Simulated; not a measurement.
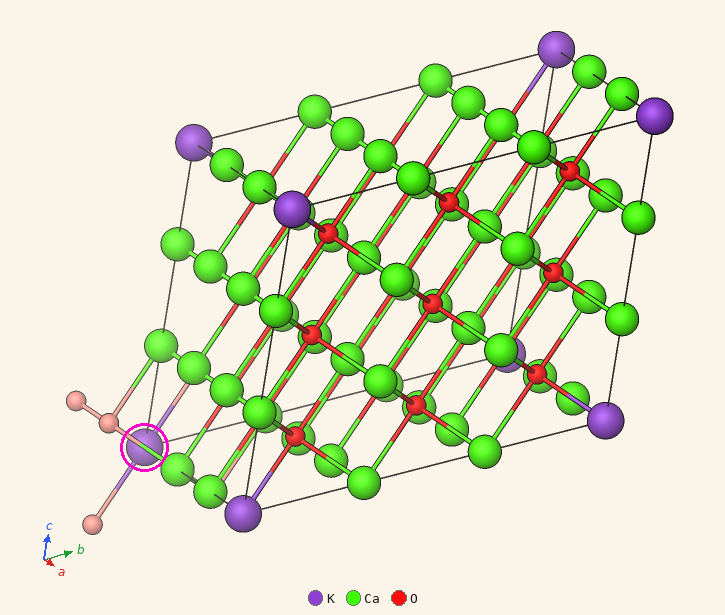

Structure drawing (ball-and-stick), viewed slightly off an axis. One simulation cell is outlined, and atoms on its boundary appear in each equivalent place. The neighbours of the ringed atom that lie outside the box are added in fainter colours.

Contacts drawn as bonds: Ca–O up to 3.03 Å, K–O up to 3.50 Å (cut-off distances).

The composition is KCa$_{26}$O$_{27}$.

Describe the environment of the Ca atoms.

Each Ca has six O in an octahedral arrangement.

Give the element and the coordination of the marked atom.

It is the only potassium atom in the cell, bonded to six O in an octahedral arrangement.

What extended units do the bonds make?

The bonds build a three-dimensional framework.

The model was built from a measured structure from the Crystallography Open Database, repeated into a supercell with a point defect put in. Earlier steps of the study may have refined or changed the cell and positions. It was run through an electronic-structure code as a DFT input.

At this level of theory the cell isn't at rest (force components up to 1.9 eV/Å), so its distances can differ from those at equilibrium, the more so the softer the solid.

Cost: the run behind this (54 atoms in its input) took 88 s of wall time on one thread of Arm Neoverse V1, with a peak memory of 1.4 GiB. Command: `dft run input.yaml --threads 1 --pin off --max-ram 3072MiB --backend cpu --events-out ev --progress --plain --runs-dir out`. The host was shared, so the time is rough. The program was a development build.
